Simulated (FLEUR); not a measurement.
# Energy of Cr along an even scaling of the cell

System: Cr (1 atom in the cell).
Method: Kohn-Sham DFT of a periodic cell, LDA, all-electron, spin-polarised (FLEUR MaX-R8.1 (later development tree)).

The 5 runs differ only in the geometry, by an even scaling of the cell at fixed fractional positions. The structure derives from a Materials Project entry.

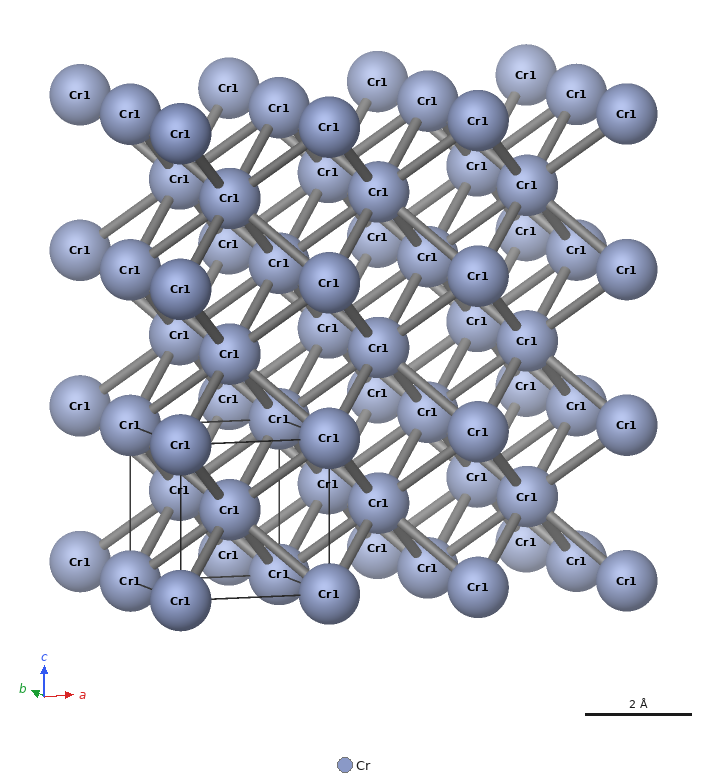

Figure 1. The structure of run 3 (ball-and-stick view of the cell 2 times as large as that of the calculation, set on its symmetry axes, repeated 3 × 2 × 3, seen slightly off an axis; atoms are numbered from 1 in the order of the input).

### Input of run 3
```
<?xml version="1.0" encoding="UTF-8" standalone="no"?>
<fleurInput fleurInputVersion="0.39">
   <comment>
      Cr                                                                                                  
   </comment>
   <calculationSetup>
      <cutoffs Kmax="4.45" Gmax="13.8" GmaxXC="13.8" numbands="0"/>
      <scfLoop itmax="60" minDistance="0.00001" maxIterBroyd="15" imix="Anderson" alpha="0.05" precondParam="0.0" spinf="2.0" sdNocoIR="T"/>
      <coreElectrons ctail="T" frcor="F" kcrel="0" coretail_lmax="0"/>
      <xcFunctional name="vwn" relativisticCorrections="F"/>
      <magnetism jspins="2"/>
      <soc l_soc="F" theta="0.0" phi="0.0" spav="F"/>
      <expertModes spex="0" secvar="F"/>
      <geometryOptimization l_f="F" forcealpha="1.0" forcemix="BFGS" epsdisp="0.00001" epsforce="0.00001"/>
      <ldaU l_linMix="F" mixParam="0.05" spinf="1.0"/>
   </calculationSetup>
   <cell>
      <bzIntegration valenceElectrons="14.0" mode="hist" fermiSmearingEnergy="0.00183747">
         <kPointListSelection listName="default-1"/>
         <!-- k-points included here -->
         <xi:include xmlns:xi="http://www.w3.org/2001/XInclude" href="kpts.xml"> </xi:include>
      </bzIntegration>
      <!-- symmetry operations included here -->
      <xi:include xmlns:xi="http://www.w3.org/2001/XInclude" href="sym.xml"> </xi:include>
      <bulkLattice scale="1.0000000000">
         <bravaisMatrix>
            <row-1>   -2.8052033364147673     2.8052033364147673     2.8052033364147673</row-1>
            <row-2>    2.8052033364147673    -2.8052033364147673     2.8052033364147673</row-2>
            <row-3>    2.8052033364147673     2.8052033364147673    -2.8052033364147673</row-3>
         </bravaisMatrix>
      </bulkLattice>
   </cell>
   <atomSpecies>
      <species name="Chromium (3.000" element="Cr" atomicNumber="24">
         <mtSphere radius="2.2" gridPoints="745" logIncrement="0.016"/>
         <atomicCutoffs lmax="9" lnonsphr="9"/>
         <electronConfig flipSpins="F">
            <coreConfig>(1s1/2) (2s1/2) (2p1/2) (2p3/2)</coreConfig>
            <valenceConfig>(3s1/2) (3p1/2) (3p3/2) (4s1/2) (3d3/2) (3d5/2)</valenceConfig>
            <stateOccupation state="(4s1/2)" spinUp="0.5" spinDown="0.5"/>
            <stateOccupation state="(3d3/2)" spinUp="1.0" spinDown="1.0"/>
            <stateOccupation state="(3d5/2)" spinUp="3.0" spinDown="0.0"/>
         </electronConfig>
         <energyParameters s="4" p="4" d="3" f="4"/>
         <lo type="SCLO" l="0" n="3" eDeriv="0"/>
         <lo type="SCLO" l="1" n="3" eDeriv="0"/>
         <lo type="SCLO" l="1" n="3" eDeriv="1"/>
         <lo type="SCLO" l="2" n="3" eDeriv="2"/>
         <lo type="SCLO" l="3" n="4" eDeriv="2"/>
      </species>
   </atomSpecies>
   <atomGroups>
      <atomGroup species="Chromium (3.000">
         <relPos label="                   1">.0000000000 .0000000000 .0000000000</relPos>
         <force calculate="T" relaxXYZ="TTT"/>
      </atomGroup>
   </atomGroups>
   <output dos="F" band="F" slice="F">
      <checks vchk="F" cdinf="F"/>
      <bandDOS minEnergy="-.5*Htr" maxEnergy="0.5*Htr" sigma="0.015" storeEVData="T"/>
      <vacuumDOS vacdos="F" integ="F" star="F" nstars="0" locx1="0.0" locy1="0.0" locx2="0.0" locy2="0.0" nstm="0" tworkf="0.0"/>
      <unfoldingBand unfoldBand="F" supercellX="1" supercellY="1" supercellZ="1"/>
      <plotting iplot="0" polar="F">
         <plot TwoD="T" vec1="  1.0  0.0  0.0" vec2="  0.0  1.0  0.0" vec3="  0.0  0.0  1.0" zero="  0.0  0.0  0.0" file="plot"/>
      </plotting>
      <chargeDensitySlicing numkpt="0" minEigenval="0.0" maxEigenval="0.0" nnne="0" pallst="F"/>
      <specialOutput eonly="F"/>
      <moessbauerParams electricFieldGradient="T" isomerShift="T" coreHyperfine="T" valenceHyperfine="T"/>
      <magneticCircularDichroism mcd="F" energyLo="-10.0" energyUp="0.0"/>
   </output>
  <!-- We include the file relax.xml here to enable relaxations (see documentation) -->
  <xi:include xmlns:xi="http://www.w3.org/2001/XInclude" href="relax.xml"> <xi:fallback/> </xi:include>
</fleurInput>
```

Command:
```bash
inpgen -f crystal.txt -profile fastHighL; fleur_MPI
```

Run 4 has the same physical settings and fractional positions; its lattice vectors (Å) are:
```
  -1.503984    1.503984    1.503984
   1.503984   -1.503984    1.503984
   1.503984    1.503984   -1.503984
```

### Results, with one run withheld

| run | volume per atom (Å³) | free energy per atom, from the lowest run given (meV) |
| --- | --- | --- |
| 1 | 12.299 | 0.00 |
| 2 | 12.561 | 50.88 |
| 3 | 13.084 | 167.20 |
| 4 | 13.608 | ? |
| 5 | 13.870 | 369.42 |

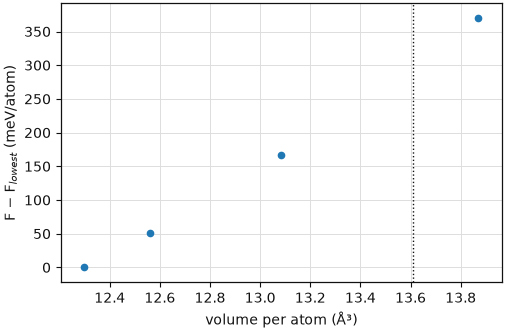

Figure 2. Free energy per atom of the runs given; the dotted line marks run 4.

What should run 4 give?

A quadratic polynomial in V^(−2/3) (the Birch–Murnaghan form), fitted to the 4 runs given, misses them by at most 0.13 meV per atom. With x = V^(−2/3) − 0.18152 Å⁻², it reads F = 131.26 − 24472 x + 5.1223e+05 x² (meV per atom). At run 4 it gives 298.88 meV per atom, and the run itself gives 298.95. The fit has no minimum inside this range.

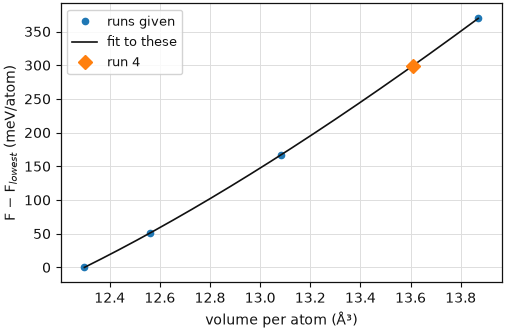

Figure 3. The fit and the withheld run.

### Output (run 4)
```
Welcome to FLEUR        (www.flapw.de)
      MaX-Release 8.1          (www.max-centre.eu)

 ========== k-point set info ==========
 Selected k-point list: default-1
 k-point list type: mesh
 12 x 12 x 12
 Number of k points: 72

 ------------Calculation Setup---------------------------
 Number of MPI-tasks      :            1
 Number of PE/node        :            1
 Number of OMP-threads    :            1
 Most efficient MPI parallelization for:
           1           2           3           4           6           8           9          12          18          24          36          72
 Additional eigenvalue parallelization possible
 Number of basis functions:          183
 Approximate size of matrices (H+S) per k-point:         0.000 GB
 --------------------------------------------------------

 Iteration:     1   Distance:      47.63418564 me/bohr^3

 Iteration:     2   Distance:      44.49872034 me/bohr^3

 Iteration:     3   Distance:      18.60188669 me/bohr^3

 Iteration:     4   Distance:      36.40906332 me/bohr^3

 Iteration:     5   Distance:      36.05851219 me/bohr^3

 Iteration:     6   Distance:      34.48911499 me/bohr^3

 Iteration:     7   Distance:       9.99378309 me/bohr^3

 Iteration:     8   Distance:       3.58920814 me/bohr^3

 Iteration:     9   Distance:       6.15191360 me/bohr^3

 Iteration:    10   Distance:       5.09432143 me/bohr^3

 Iteration:    11   Distance:       0.81426936 me/bohr^3

 Iteration:    12   Distance:       1.28703479 me/bohr^3

 Iteration:    13   Distance:       1.35703664 me/bohr^3

 Iteration:    14   Distance:       0.07844498 me/bohr^3

 Iteration:    15   Distance:       0.13997599 me/bohr^3

 Iteration:    16   Distance:       0.13444712 me/bohr^3

 Iteration:    17   Distance:       0.07082739 me/bohr^3

 Iteration:    18   Distance:       0.00962789 me/bohr^3

 Iteration:    19   Distance:       0.00699593 me/bohr^3

 Iteration:    20   Distance:       0.00259716 me/bohr^3

 Iteration:    21   Distance:       0.00038381 me/bohr^3

 Iteration:    22   Distance:       0.00034077 me/bohr^3

 Iteration:    23   Distance:       0.00004053 me/bohr^3

 Iteration:    24   Distance:       0.00000820 me/bohr^3

 ********************************************************************
 Run finished successfully
 Stop message:
   all done
 ********************************************************************
```

Timing: 5 timed runs behind this (LDA equation of state) took 46 to 58 s of wall time each (median 53 s), on one thread of Arm Neoverse N1. The hosts were shared, so the times are rough.
